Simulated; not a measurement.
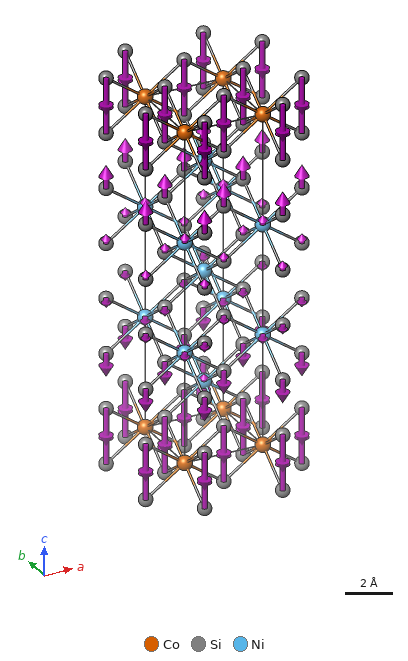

This is a relaxation of solid CoSi12Ni5 (set up in P4/mmm). The starting structure is drawn; purple arrows show the displacements (the part carried along by the change of the cell is left out), 50 times their true length.

Style: ball-and-stick. Shown: the cell of the calculation, from a free direction.

Case: superlattice of 1 and 5 planes along [0 0 1].

Method: DFT PBEsol, scalar-relativistic, plane waves, PAW.

The input:
```yaml
crystal:
  lattice:
    - [3.8027389654, 0.0, 0.0]
    - [0.0, 3.8027389654, 0.0]
    - [0.0, 0.0, 16.1336550571]
  atoms:
    - { symbol: Co, position: [0.0, 0.0, 0.0] }
    - { symbol: Si, position: [1.0, 0.5, 0.25] }
    - { symbol: Ni, position: [0.5, 0.5, 0.1666666667] }
    - { symbol: Si, position: [1.0, 0.5, 0.0833333333] }
    - { symbol: Si, position: [0.5, 0.0, 0.0833333333] }
    - { symbol: Si, position: [0.5, 0.0, 0.25] }
    - { symbol: Ni, position: [0.0, 0.0, 0.3333333333] }
    - { symbol: Si, position: [1.0, 0.5, 0.5833333333] }
    - { symbol: Ni, position: [0.5, 0.5, 0.5] }
    - { symbol: Si, position: [1.0, 0.5, 0.4166666667] }
    - { symbol: Si, position: [0.5, 0.0, 0.4166666667] }
    - { symbol: Si, position: [0.5, 0.0, 0.5833333333] }
    - { symbol: Ni, position: [0.0, 0.0, 0.6666666667] }
    - { symbol: Si, position: [1.0, 0.5, 0.9166666667] }
    - { symbol: Ni, position: [0.5, 0.5, 0.8333333333] }
    - { symbol: Si, position: [1.0, 0.5, 0.75] }
    - { symbol: Si, position: [0.5, 0.0, 0.75] }
    - { symbol: Si, position: [0.5, 0.0, 0.9166666667] }
basis:
  ecutwfc: 420
kpoints:
  mp_grid: { grid: [10, 10, 4] }
hamiltonian:
  xc: pbesol
scf:
  occupations: { method: gaussian, width: 0.1 }
output:
  forces: true
  stress: true
  eigenvalues: true
  populations: true
relax:
  adjacent_minimum: "off"
  f_tol: 0.01
  max_steps: 45
  cell: { stress_tol: 0.05 }
```

Launched with:
```bash
dft run input.yaml --threads 2 --pin off --max-ram 5120MiB --backend cpu --events-out ev --progress --plain --runs-dir out
```

### Atoms of which element are displaced furthest, and by how much?

Silicon: up to 0.037 Å, against 0.010 Å for nickel.

### What did the optimiser do to the structure, and how much energy did it gain?

The energy falls by 56.8 meV per cell of the calculation in 3 accepted moves (4 points after the start). The largest force component goes from 0.55 to 0.0069 eV/Å. The pressure goes from −0.98 to −0.01 GPa. The SCF was repeated once at an unchanged geometry on a basis and grid sized afresh for the cell, which shifted the energy by 0.5 meV per cell of the calculation at most. The largest moves relative to the cell, 0.037 Å, are those of Si4, Si5, Si14 and Si18. Si4 goes along −c. By element the largest moves are Si 0.037 Å, Ni 0.010 Å. Co stays in place. Cell: a = b 3.803 → 3.797 Å (−0.2 %), c 16.134 → 16.086 Å (−0.3 %). Volume −0.6 %. Among the contacts that change: Co1–Si14 2.329 → 2.303 Å, Ni15–Si16 2.329 → 2.307 Å, Ni15–Si18 2.329 → 2.350 Å, Ni7–Si10 2.329 → 2.324 Å. The space group stays P4/mmm (No. 123). Cost: 3.6 min on 2 threads of Arm Neoverse V2, with other jobs on the host, peak memory 1.3 GiB.
